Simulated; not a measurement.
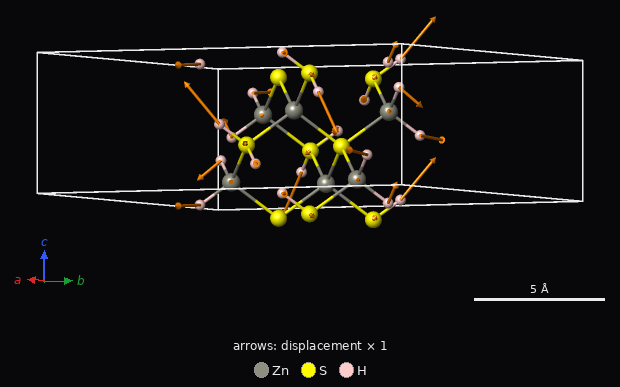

This is a relaxation of a wire of composition Zn$_{3}$H$_{8}$S$_{3}$. The starting structure is drawn; orange arrows show the displacements (the part carried along by the change of the cell is left out), at their true length.

Style: ball-and-stick. Shown: the cell of the calculation, with the vacuum cut short (origin shifted), from a free direction.

Case: wire along [0 0 1], 12 atoms a period, capped with H.

These are results of DFT PBE, scalar-relativistic, plane waves, PAW, not measurements. Settings: plane-wave cutoff 420 eV; k-point mesh 1 × 1 × 6; occupations gaussian; smearing width 0.05 eV; no spin polarisation; cell relaxed at fixed a, b, alpha, beta, gamma; force threshold 0.02 eV/Å; at most 45 steps.

Describe the change and its energy.

The largest moves relative to the centre of the atoms, 2.16 Å, are those of H atoms. By element the largest moves are H 2.16 Å, S 0.27 Å, Zn 0.16 Å. Along the periodic axis the drawn cell goes c 5.443 → 5.476 Å (+0.6 %). Among the contacts that change: H–H 3.087 → 0.752 Å, H–S 1.350 → 3.289 Å, H–Zn 1.550 → 3.265 Å, S–Zn 2.357 → 2.384 Å. New near contacts form, among them: H–H (3.09 → 0.75 Å). Near contacts open, among them: H–S (1.35 → 3.29 Å), H–Zn (1.55 → 3.26 Å). Bond angles that change, for instance: S–Zn–H 109.5° → 125.1°, S–Zn–H 109.5° → 123.5°, Zn–S–H 109.5° → 96.7°. The energy falls by 11.390 eV per cell of the calculation in 32 accepted moves (33 points after the start). Largest force component: 1.7 eV/Å at the start, 0.0066 eV/Å at the end. The SCF was repeated once at an unchanged geometry on a basis and grid sized afresh for the cell, which shifted the energy by 1.8 meV per cell of the calculation at most. Cost: 17 min on 4 threads of Arm Neoverse V1, on a shared host, peak memory 2.5 GiB.
